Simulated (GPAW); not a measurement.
# W2C (P-3m1) in GPAW: reference runs

How does W2C come out in PBE? The cell is run as given.

Everything below comes from runs of GPAW 26.7.0. Logs are shortened: lines on timing, memory, paths and dates and some standing lists are left out, and cuts for length are marked. The log counts tension as positive stress, the text compression.

### 1 The structure

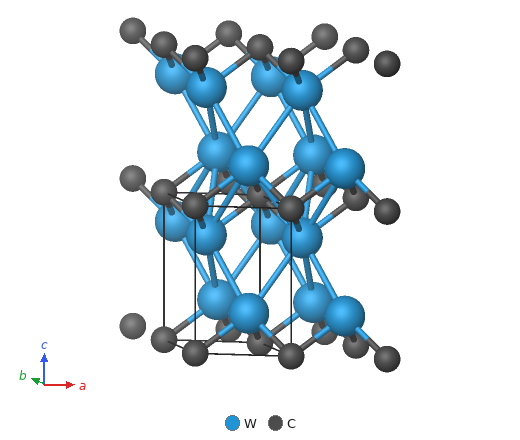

The structure, seen slightly off an axis (tungsten blue, carbon dark grey).

The cell comes from a database or a generator and needn't be the stable form of this composition.

### 2 Single point, PBE

The input, run.py:

```python
from ase import Atoms
from ase.dft.bandgap import bandgap
from ase.io import write
from ase.units import Bohr, GPa
from gpaw import GPAW, PW
from gpaw.elf import elf_from_dft_calculation

atoms = Atoms(['W', 'W', 'C'],
              cell=[[3.070045642, 0.0, 0.0],
                    [-1.535022821, 2.6587375167, 0.0],
                    [0.0, 0.0, 4.678428]],
              scaled_positions=[[0.6666666667, 0.3333333333, 0.253669],
                                [0.3333333333, 0.6666666667, 0.746331],
                                [0.0, 0.0, 0.0]],
              pbc=True)

calc = GPAW(mode=PW(800),
            xc='PBE',
            kpts={'size': (10, 10, 6), 'gamma': True},
            occupations={'name': 'fermi-dirac', 'width': 0.05},
            nbands=30,
            convergence={'density': 1e-05, 'energy': 1e-05},
            maxiter=150,
            txt='gpaw.txt')
atoms.calc = calc
energy = atoms.get_potential_energy()
forces = atoms.get_forces()
stress = atoms.get_stress()
calc.write('gs.gpw')
write('result.traj', atoms)
print(f'Energy: {energy:.6f} eV')
print('Forces (eV/A):')
print(forces.round(4))
print('Stress (GPa):', (stress / GPa).round(3))
print('Fermi level:', round(calc.get_fermi_level(), 4), 'eV')
print(f'Gap: {bandgap(calc)[0]:.4f} eV, direct: {bandgap(calc, direct=True)[0]:.4f} eV')

# fields on the real-space grid
write('density.cube', atoms, data=calc.get_pseudo_density() * Bohr**3)
write('potential.cube', atoms, data=calc.get_electrostatic_potential())
write('elf.cube', atoms, data=elf_from_dft_calculation(calc).data)
```

Potentials or basis: GPAW PAW data sets (gpaw-data 1.2.1), pw.

Run with:

```sh
$ OMP_NUM_THREADS=1 python run.py
```

gpaw.txt:

```text
__  _  _
 | _ |_)|_||  |
 |__||  | ||/\| - 26.7.0

Input parameters:
  mode=PW(ecut=800.0),
  convergence={'density': 1e-05, 'energy': 1e-05},
  kpts=MonkhorstPack(size=(10, 10, 6), gamma=True),
  maxiter=150,
  nbands=30,
  occupations=Occupations(name='fermi-dirac', width=0.05),
  xc=XC(name='PBE')

Diagonalizing LCAO Hamiltonian
Converting LCAO to pw mode

         W

            W

       C

Atoms  # Å, Bohr magnetons
|   | symbol |         x |        y |        z |    initial magnetic moments |
|---|--------|-----------|----------|----------|-----------------------------|
| 0 |      W |  1.535023 | 0.886246 | 1.186772 | ( 0.0000,  0.0000,  0.0000) |
| 1 |      W | -0.000000 | 1.772492 | 3.491656 | ( 0.0000,  0.0000,  0.0000) |
| 2 |      C |  0.000000 | 0.000000 | 0.000000 | ( 0.0000,  0.0000,  0.0000) |

Unit cell  # Å
| periodic |         x |        y |        z |  lengths |     angles |
|----------|-----------|----------|----------|----------|------------|
|      yes |  3.070046 | 0.000000 | 0.000000 | 3.070046 |  90.000000 |
|      yes | -1.535023 | 2.658738 | 0.000000 | 3.070046 |  90.000000 |
|      yes |  0.000000 | 0.000000 | 4.678428 | 4.678428 | 120.000000 |

Number of symmetries: 12
Symmetry operations  # r_c * U_cc + t_c -> r_c
|    | kind |            matrix            |
|----|------|------------------------------|
|  0 |  σ   |  1, 1, 0,  0,-1, 0,  0, 0, 1 |
|  1 |  S6  |  1, 1, 0, -1, 0, 0,  0, 0,-1 |
|  2 |  E   |  1, 0, 0,  0, 1, 0,  0, 0, 1 |
|  3 |  C2  |  1, 0, 0, -1,-1, 0,  0, 0,-1 |
|  4 |  C2  |  0, 1, 0,  1, 0, 0,  0, 0,-1 |
|  5 |  C3  |  0, 1, 0, -1,-1, 0,  0, 0, 1 |
|  6 |  S6  |  0,-1, 0,  1, 1, 0,  0, 0,-1 |
|  7 |  σ   |  0,-1, 0, -1, 0, 0,  0, 0, 1 |
|  8 |  σ   | -1, 0, 0,  1, 1, 0,  0, 0, 1 |
|  9 |  i   | -1, 0, 0,  0,-1, 0,  0, 0,-1 |
| 10 |  C3  | -1,-1, 0,  1, 0, 0,  0, 0, 1 |
| 11 |  C2  | -1,-1, 0,  0, 1, 0,  0, 0,-1 |

BZ-sampling:
  Number of BZ points: 600
  Number of IBZ points: 72

  Monkhorst-Pack size: [10, 10, 6]
  Monkhorst-Pack shift: [0.05, 0.05, 0.08333333333333333]

K-points  # in reciprocal-cell coordinates
|     |                                coordinates |     weight |
|-----|--------------------------------------------|------------|
|   0 | (  0.00000000,   0.00000000,   0.00000000) | 0.00166667 |
|   1 | (  0.00000000,   0.00000000,   0.16666667) | 0.00333333 |
|   2 | (  0.00000000,   0.00000000,   0.33333333) | 0.00333333 |
|   3 | (  0.00000000,   0.00000000,   0.50000000) | 0.00166667 |
|   4 | (  0.10000000,   0.00000000,  -0.33333333) | 0.01000000 |
|   5 | (  0.10000000,   0.00000000,  -0.16666667) | 0.01000000 |
|   6 | (  0.10000000,   0.00000000,   0.00000000) | 0.01000000 |
|   7 | (  0.10000000,   0.00000000,   0.16666667) | 0.01000000 |
|   8 | (  0.10000000,   0.00000000,   0.33333333) | 0.01000000 |
|   9 | (  0.10000000,   0.00000000,   0.50000000) | 0.01000000 |
| ... |                                            |            |
|  71 | (  0.50000000,   0.50000000,   0.50000000) | 0.00500000 |

Plane wave coefficients: 1980
Cutoff: 800.0 eV

Spin-components: 1 (collinear spins)
Bands:           30
Projectors:      17
Spin-degeneracy: 2
Datatype:        complex128

Density:
  Valence electrons: 32.0
  Components: 1
  Grid points: [21 21 32]
  Charge: 0.0  # |e|

Potential:
  Grid points: [21 21 32]

species:
  W:
    name:    Tungsten
    Z:       74.0
    valence: 14
    core:    60
    charge:  0.0  # [|e|]
    compensation charges:
      type: gauss
      rc: 0.40  # [Å]
      lmax: 2
    cutoffs:
      filter: 2.36  # [Å]
      core: 3.02  # [Å]
    projectors
    | kind |    occ | energy [eV] | rcut [Å] |
    |------|--------|-------------|----------|
    |   5s |  2.000 |     -78.830 |    1.344 |
    |   6s |  2.000 |      -5.697 |    1.344 |
    |   5p |  6.000 |     -43.233 |    1.355 |
    |   6p |  0.000 |      -1.367 |    1.355 |
    |   5d |  4.000 |      -4.494 |    1.228 |
    |    d |        |      22.717 |    1.228 |

    Using partial waves for W as LCAO basis

  C:
    name:    Carbon
    Z:       6.0
    valence: 4
    core:    2
    charge:  0.0  # [|e|]
    compensation charges:
      type: gauss
      rc: 0.20  # [Å]
      lmax: 2
    cutoffs:
      filter: 1.14  # [Å]
      core: 1.14  # [Å]
    projectors
    | kind |    occ | energy [eV] | rcut [Å] |
    |------|--------|-------------|----------|
    |   2s |  2.000 |     -13.751 |    0.635 |
    |   2p |  2.000 |      -5.284 |    0.635 |
    |    s |        |      13.461 |    0.635 |
    |    p |        |      21.927 |    0.635 |
    |    d |        |       0.000 |    0.635 |

    Using partial waves for C as LCAO basis

Reference energy: -878570.971426  # eV

eigensolver:
  PPCG
  Converge bands: occupied
  niter=2

density mixing:
  MSR1-Mixer
  Pratt-step length: 0.05
  Maximum mixing coefficient: 0.75
  Old densities: 10
  SVD Regularization: 0.005
  Good broyden scale: 1.0
  Trust region scale: 1.0
  Backstep threshold: 4.0
  History deletion threshold: 6.0
  Fourier metric: weight=20.0, sigma=0.015

occupation numbers:
  Fermi-Dirac:
    width: 0.0500  # eV

poisson solver:
  ecut: 6400.0  # eV

xc functional:
  name: PBE with 2 nearest neighbor stencil

convergence criteria:
- Maximum integral of absolute [dens]ity change: 1e-05 electrons / valence electron
- Maximum [total energy] change in last 3 cyles: 1e-05 eV / valence electron
- Maximum integral of absolute [eigenst]ate change: 4e-08 eV^2 / valence electron
maximum number of iterations: 150

SCF iterations
|iter     | |      energy | eigst |  dens |
|---------|-|-------------|-------|-------|
|iter:   1| |  -34.144988 | +0.05 |       |
|iter:   2| |  -33.551634 | -2.45 | -1.05 |
|iter:   3| |  -32.252481 | -1.60 | -1.10 |
|iter:   4| |  -32.261186 | -2.98 | -1.74 |
|iter:   5| |  -32.269439 | -3.52 | -2.01 |
|iter:   6| |  -32.270270 | -4.30 | -2.43 |
|iter:   7| |  -32.270282 | -5.91 | -3.38 |
|iter:   8| |  -32.270282c| -7.48c| -4.06 |
|iter:   9| |  -32.270282c| -8.19c| -4.53 |
|iter:  10| |  -32.270282c| -9.40c| -5.58c|

Converged in 10 steps
Energy contributions relative to reference atoms: (reference = -878570.971426)

Energy contributions:
  Kinetic:          17.432792
  Coulomb:         -21.062341
  Zero:              0.017764
  External:          0.000000
  Xc:              -28.649148
  Entropy:          -0.018701
  Spinorbit:         0.000000
  ----------------------------
  Free energy:     -32.279633
  Extrapolated:    -32.270282

dipole moment: (-3.047533, -5.278483, -9.288243)  # |e|*Ang

Fermi level: 14.475
Eigenvalues  # (at kpt = [0.000, 0.000, 0.000])
| band index |      eig [eV] | occ [0-2] |
|------------|---------------|-----------|
|          0 |       -60.105 |     2.000 |
|        ... |               |           |
|         10 |         9.096 |     2.000 |
|         11 |         9.096 |     2.000 |
|         12 |        10.530 |     2.000 |
|         13 |        13.033 |     2.000 |
|         14 |        13.159 |     2.000 |
|         15 |        13.159 |     2.000 |
[... 8 lines left out ...]
|         24 |        24.933 |     0.000 |
|         25 |        28.072 |     0.000 |
|        ... |               |           |
|         29 |        33.794 |     0.000 |

No gap
No difference between direct/indirect transitions

Forces  # eV/Ang
|        x |        y |        z |
|----------|----------|----------|
| -0.00000 | -0.00000 |  0.02722 |  # W    0
|  0.00000 |  0.00000 | -0.02722 |  # W    1
|  0.00000 |  0.00000 |  0.00000 |  # C    2

Stress tensor  # eV/Ang^3
|         x |         y |        z |
|-----------|-----------|----------|
|  0.014599 | -0.000000 | 0.000000 |
| -0.000000 |  0.014599 | 0.000000 |
|  0.000000 |  0.000000 | 0.007164 |

# Writing to gs.gpw (mode='')
```

Wall time 70 s (1 thread of Arm Neoverse V2, shared host); peak memory 0.24 GiB.

Results:

```
Free energy            : -32.2796 eV
Pressure               : -1.9 GPa
Largest force          : 0.027 eV/Å
Band gap on the k mesh : none (metal or under the smearing width)
```

Forces on the atoms (eV/Å):
```
W    0.000  0.000  0.027
W    0.000  0.000 -0.027
C    0.000  0.000  0.000
```

Stress tensor (GPa, compression positive):
```
-2.34  0.00  0.00
 0.00 -2.34  0.00
 0.00  0.00 -1.15
```

Levels at points of the mesh, in eV from the Fermi level:
```csv
k point,band 13,band 14,band 15,band 16,band 17,band 18,band 19,band 20
"(0.00, 0.00, 0.00)",-3.95,-1.44,-1.32,-1.32,-1.04,-1.04,0.58,0.58
"(0.00, 0.00, 0.50)",-3.21,-2.78,-2.26,-2.26,1.06,1.06,1.66,1.66
"(0.50, 0.50, 0.00)",-5.38,-3.39,-1.73,1.41,2.27,2.61,3.05,3.21
"(0.50, 0.50, 0.50)",-4.06,-2.61,-2.42,-0.44,0.29,2.04,2.60,2.86
```

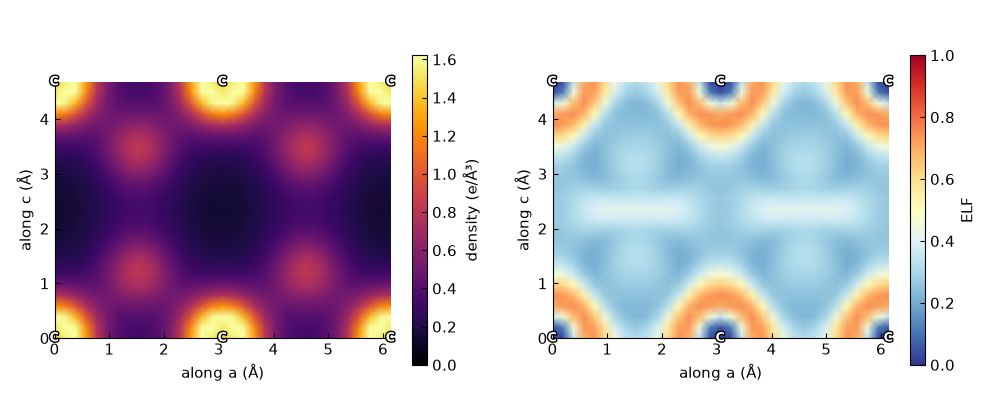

Density (left) and ELF (right) in the ac plane at y = 0.000 (fractional), which holds C. Only atoms in the plane are labelled. Both are smooth PAW fields of the valence electrons: close to the nuclei they are not physical.

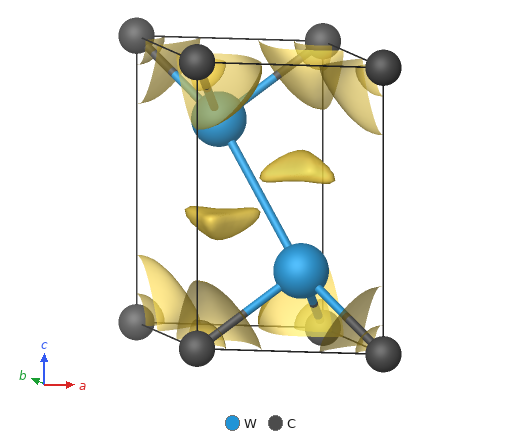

Surface of ELF = 0.52, just under the lower of the main maxima, in one cell; it is cut at the cell's faces.

The highest ELF values outside the cores: 0.75 in the shell around C, 0.7 Å from C; 0.58 between the atoms, 1.7 Å from W.
